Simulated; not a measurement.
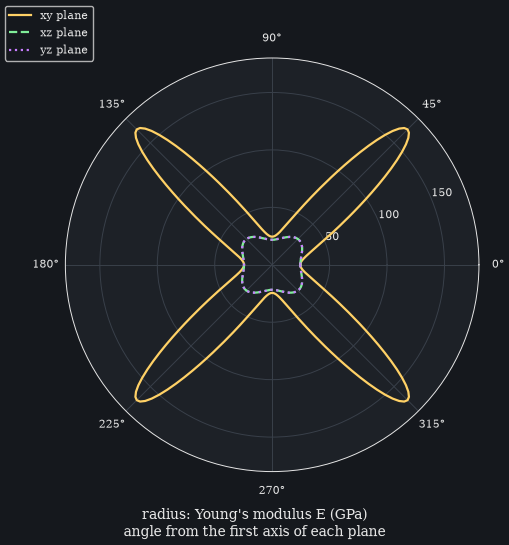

The picture above shows the Young's modulus as a function of direction in the xy, xz and yz planes.

Method: plane-wave DFT, no spin polarisation; elastic constants in Voigt order on the axes of the given cell. Level: LDA.

Question: For which of these solids was it computed?
A. MgS, Fm-3m (No. 225), 17.6 Å³/atom
B. SnO, P4/nmm (No. 129), 17.8 Å³/atom
C. AlN, Fm-3m (No. 225), 8.4 Å³/atom

Answer: B, SnO: E along x, y, z: 24.5, 24.5, 21.8 GPa. The others give: MgS, E along x, y, z: 116, 116, 116 GPa; AlN, E along x, y, z: 298, 298, 298 GPa.

For AlN, limits of the calculation: cell stressed by over 3 GPa.

For MgS, limits of the calculation: cell stressed by over 3 GPa.

Cost: 3 timed runs behind this (LDA elastic-constant) took 1.7 to 81 s of wall time each, on 1 to 2 threads of various Arm Neoverse and Intel Xeon processors. Shared hosts; development build.
